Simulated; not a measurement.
## Electronic structure of ZnGaAsSe (interface cell) in real space

```xyz
12
Lattice="3.9833 0.0000 0.0000 -1.9916 3.4496 0.0000 11.9500 -6.8994 19.6367" Properties=species:S:1:pos:R:3 pbc="T T T"
Se    3.9832    0.0000    0.4915
Zn   -0.0001    2.2998    1.3473
Se    5.9748   -1.1498    3.7477
Zn    1.9915    1.1499    4.6060
Se    7.9665   -2.2997    7.0058
Zn    3.9833    0.0000    7.8792
As    9.9582   -3.4496   10.2994
Ga    5.9750   -1.1499   11.0971
As   11.9499   -4.5995   13.5825
Ga    7.9667   -2.2998   14.3799
As   13.9417   -5.7495   16.8685
Ga    9.9584   -3.4497   17.6537
```

These are results of an electronic-structure code, DFT PBEsol, scalar-relativistic, plane waves, PAW, not measurements.

Core electrons are frozen (PAW), and the valence fields are smoothed inside the atomic spheres.

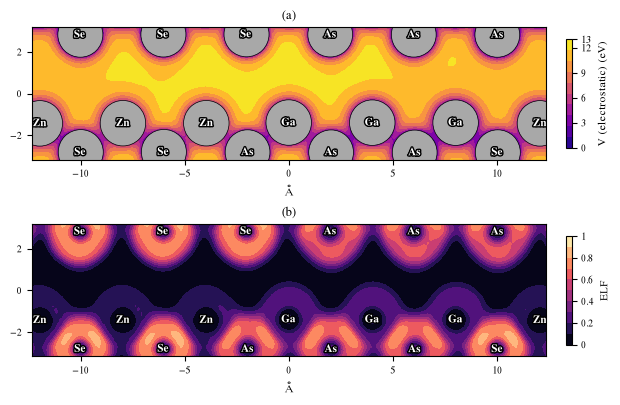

Figure 1. (a) electrostatic potential (local pseudopotential plus Hartree) felt by an electron; (b) ELF on the (110) plane of the calculation cell. Grey discs cover the atomic cores in the potential map.

What does the map show?

Answer.
- The section cuts through Se, Zn, As and Ga sites.
- Zn–Se (2.40 Å): the ELF is about 0.60 at the midpoint.
- Zn–As (2.42 Å): the ELF peaks at about 0.75 between the atoms, as expected for a shared electron pair.
- Ga–As (2.43 Å): the ELF peaks at about 0.80 between the atoms; a shared electron pair.
- Ga–Se (2.47 Å): the ELF is about 0.70 at the midpoint.
- Zn–Se (2.45 Å): the ELF is about 0.60 at the midpoint.
- Outside the cores the potential energy rises away from the atoms and is highest about 2.4 Å from the nearest atoms; its zero is arbitrary.

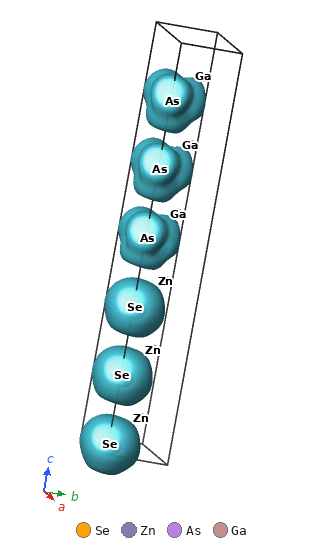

Figure 2. Isosurface of the ELF at 0.6 (cyan), seen slightly off an axis. Only the valence region is drawn (cores and ρ < 0.01 e/Å³ removed).

What do the ELF domains correspond to?

Answer. The ELF exceeds this value in three regions on As in which the atom's valence shell and bonds are merged, one region on Se in which the atom's valence shell and bonds are merged and two regions wrapped around Se (the valence shell of each), counted in one cell of 12 atoms. Any copies at cell faces, edges or corners count once.

Metal or insulator at this level of theory?

Answer. It is gapped, with a Kohn–Sham gap of 0.39 eV on the k-point mesh, an upper bound to the gap of this method.

Time and hardware: a run of the PBEsol cell relaxation behind this (12 atoms in its input) took 9 min of wall time on 2 threads of Intel Xeon Platinum 8259CL (Skylake/Cascade Lake), with a peak memory of 1.4 GiB. Launch command: `dft run input.yaml --threads 2 --pin off --max-ram 5120MiB --backend cpu --events-out ev --progress --plain --runs-dir out`. The host was shared, and the program was a development build.
